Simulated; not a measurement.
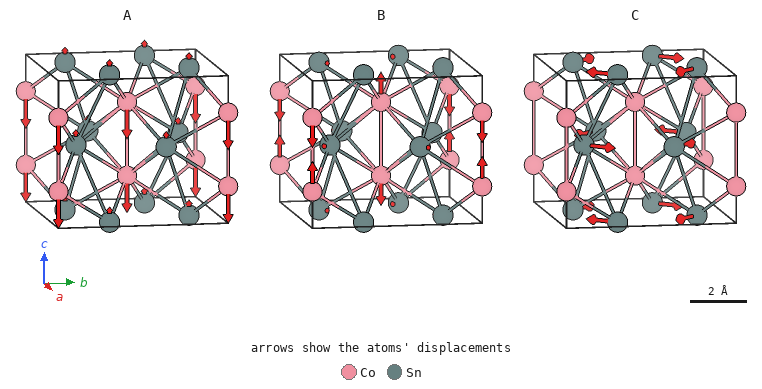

Modes of crystalline CoSn2, space group I4/mcm (No. 140), at the zone centre. The red arrows are the displacements of the atoms (eigenvector over the root of the mass), of arbitrary overall length and sign. The picture is a ball-and-stick view of the conventional cell (2 times the calculation's cell), seen slightly off an axis. Lengths and directions refer to the drawn axes.

All numbers below come from DFT LDA, scalar-relativistic, plane waves, PAW.

The frequencies depend somewhat on the k-mesh and the smearing.

Which are infrared-active and which Raman-active?

A is A₂u, infrared-active by symmetry (144 cm⁻¹). B is A₂g, silent by symmetry (neither infrared- nor Raman-active) (231 cm⁻¹). C is A₁g, Raman-active by symmetry (154 cm⁻¹). The crystal has a centre of inversion, so no mode is both. In a metal the free carriers screen the infrared response.

Limits of the set-up: an element that often carries a moment was run without spin polarisation.

Run time: the LDA phonon run behind this took 3.3 min on 4 threads of virtual AMD Turin (Zen 5), with a peak memory of 4.8 GiB. Launch command: `dft run input.yaml --threads 4 --pin off --max-ram 12288MiB --backend cpu --events-out ev --progress --plain --runs-dir out`. The host was shared, so the time is rough. The program was a development build.
